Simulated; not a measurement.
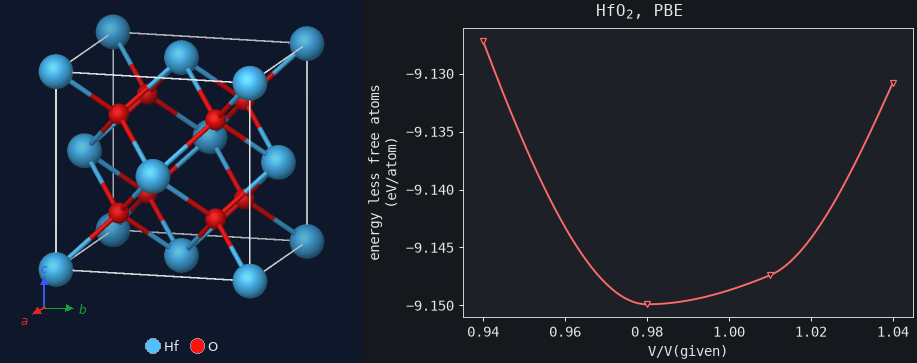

Plotted: energy less free atoms against V/V(given) for HfO₂, space group Fm-3m (No. 225). The conventional cell is drawn beside the plot.

Structure:
```
Hf O
1.0
     0.00000    2.55750    2.55750
     2.55750    0.00000    2.55750
     2.55750    2.55750    0.00000
Hf O
1 2
Cartesian
  0.0000 0.0000 0.0000
  1.2788 1.2788 1.2788
  3.8363 3.8363 3.8363
```

How it was computed, with an electronic-structure code: periodic Kohn-Sham DFT of a crystal at fixed atoms, scaled to the stated factor times the given cell; pressure positive in compression, energy less spherical unpolarised free atoms. Level: PBE.

- method: all-electron LAPW
- relativity: scalar
- k mesh: 9×9×9
- occupations: Fermi–Dirac
- smearing width: 0.01 eV
- basis error target: 1 (meV/atom)
- nucleus: Gaussian

V(given) is 11.15 Å³/atom.

From this curve and the settings, what does the calculation give for the pressure at the same points?

The pressure falls from 14.2 GPa at V/V(given) 0.94 to −11.0 GPa at 1.04, and changes sign near 0.99.

```json
{"V/V(given)": "0.94", "pressure (GPa)": "14.2"}
{"V/V(given)": "0.98", "pressure (GPa)": "2.5"}
{"V/V(given)": "1.01", "pressure (GPa)": "-4.8"}
{"V/V(given)": "1.04", "pressure (GPa)": "-11.0"}
```

Note: no spin-orbit coupling on heavy atoms.

Run times: 4 timed runs behind this (inputs of 3 atoms) took 13 to 15 s of wall time each, on one thread of Intel Xeon 6975P-C (Granite Rapids). Launch command: `dft run input.yaml --threads 1 --pin off --max-ram 4096MiB --backend cpu --events-out ev --progress --plain --runs-dir out`. The hosts were shared, so the times are rough. The program was a development build.
